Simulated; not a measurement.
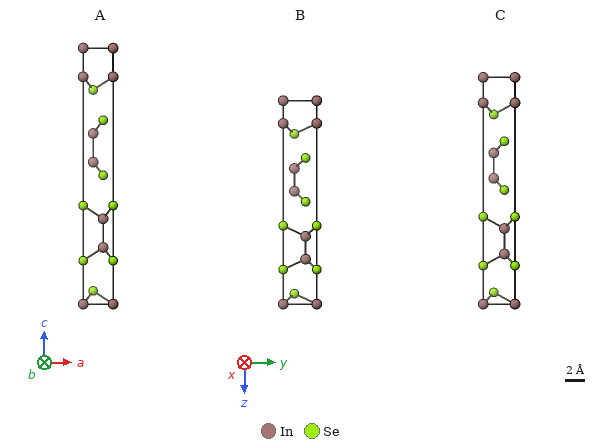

Energy scan for crystalline InSe (R3m), in which the ratio of the cell's length along z to its lengths across, counted as 1 for the reference, is changed at fixed volume (a c/a path), with the atoms kept at their fractional coordinates. x, y and z are the Cartesian axes of the input. Style: ball-and-stick. Shown: the conventional cell (3 times the calculation's cell), along the b axis. Lengths and directions refer to the drawn axes.

Computed with an electronic-structure code, DFT PBE+D3(BJ), scalar-relativistic, plane waves, PAW. Set-up: plane-wave cutoff 420 eV; k-point mesh 12 × 12 × 12; occupations gaussian; smearing width 0.03 eV; no spin polarisation. Energies (free energies at the smearing named) are counted from the relaxed crystal.

Q: Order these geometries by energy, lowest first.

A: Lowest first: C (the relative ratio 1.00, 0.0 meV/atom), B (the relative ratio 0.85, 118.1 meV/atom), A (the relative ratio 1.20, 124.4 meV/atom). Over the whole scan: of the computed points the lowest is at the relative ratio 1.00, 0.0 meV/atom. The distortion keeps the space group R3m. At the relative ratio 1.20 the cell of the drawing goes a 4.036 → 3.798 Å, b 4.036 → 3.798 Å, c 24.910 → 28.129 Å.

Cost: 7 of the runs behind this (PBE+D3(BJ) single point; inputs of 4 atoms) took 54 to 86 s of wall time each (median 57 s), on one thread of Intel Xeon Platinum 8175M (Skylake/Cascade Lake). Launch command: `dft run input.yaml --threads 1 --pin off --max-ram 2560MiB --backend cpu --events-out ev --progress --plain --runs-dir out`. The hosts were shared, so the times are rough. The program was a development build.
